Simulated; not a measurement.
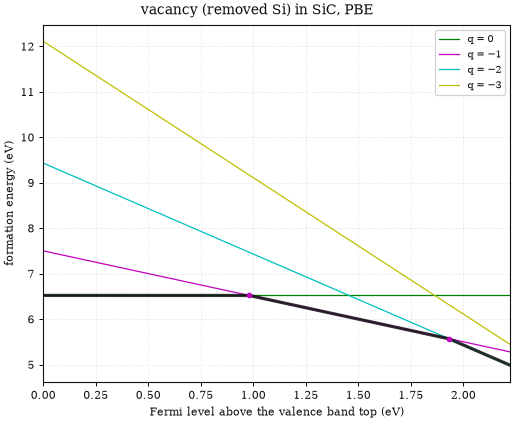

The picture above shows the formation energy of each charge state against the Fermi level for vacancy (removed Si) in SiC. The thick line follows the lowest charge state; the axis spans the host's computed gap.

Cell as given: a = 3.094 Å, b = 3.094 Å, c = 10.129 Å, α = 90.00°, β = 90.00°, γ = 120.00°; 8 atoms.

Computed with an electronic-structure code: charge states of a point defect in a periodic supercell, each relaxed, energies over the elements' standard states with the Fermi level at the host's valence band top, point-charge and potential alignment terms added, no band filling term, levels over that top; plane waves with PAW datasets; energies extrapolated to zero smearing. Level: PBE, allowed.

```json
{"setting": "host atoms in supercell", "value": "32"}
{"setting": "wave cutoff", "value": "420 eV"}
{"setting": "k mesh", "value": "2×2×2"}
{"setting": "occupations", "value": "Gaussian"}
{"setting": "smearing width", "value": "0.01 eV"}
{"setting": "k shift", "value": "(0, 0, 0) (mesh steps)"}
{"setting": "start displacement", "value": "0 Å"}
{"setting": "defect kind", "value": "vacancy"}
{"setting": "removed element", "value": "Si"}
{"setting": "defect place", "value": "(0.6667, 0.3333, 0.9378) (fraction of the host cell vector)"}
{"setting": "host gap", "value": "2.224 eV"}
{"setting": "static dielectric xx yy zz", "value": "(10.34, 10.34, 11.03)"}
```

Q: Where do the charge transition levels lie?

A: The stable charge changes at 0.98 eV (0/−1) and 1.93 eV (−1/−2) above the valence band top.

Q: Which charge is stable in p-type, intrinsic and n-type conditions?

A: The lowest state is 0 at the valence band top, −1 at mid-gap and −2 at the conduction band bottom, 2.22 eV higher.

Q: What is the formation energy at mid-gap?

A: With the Fermi level at mid-gap the formation energy is 6.4 eV against the elements' standard states.

Note: a crossing between the sampled k points may be missed; charged cell in a neutralising background; coarse k mesh; fractional moment from partly filled bands; narrow smearing for a metal; potential alignment in doubt; small supercell; starting moments lost; symmetry that the supercell leaves at the site kept.

Wall times, where recorded: PBE single point (32 atoms), 1.5 s on 4 threads of Intel Xeon at 2.6 GHz (Ice Lake); PBE relaxation (2 runs, 31 atoms), 8 to 8.8 s each on 4 threads of AMD EPYC 9R45 (Zen 5). Launch command: `dft run input.yaml --threads 4 --pin off --max-ram 10240MiB --backend cpu --events-out ev --progress --plain --runs-dir out`. This isn't a like-for-like benchmark. The machines were shared, and the program was a development build.
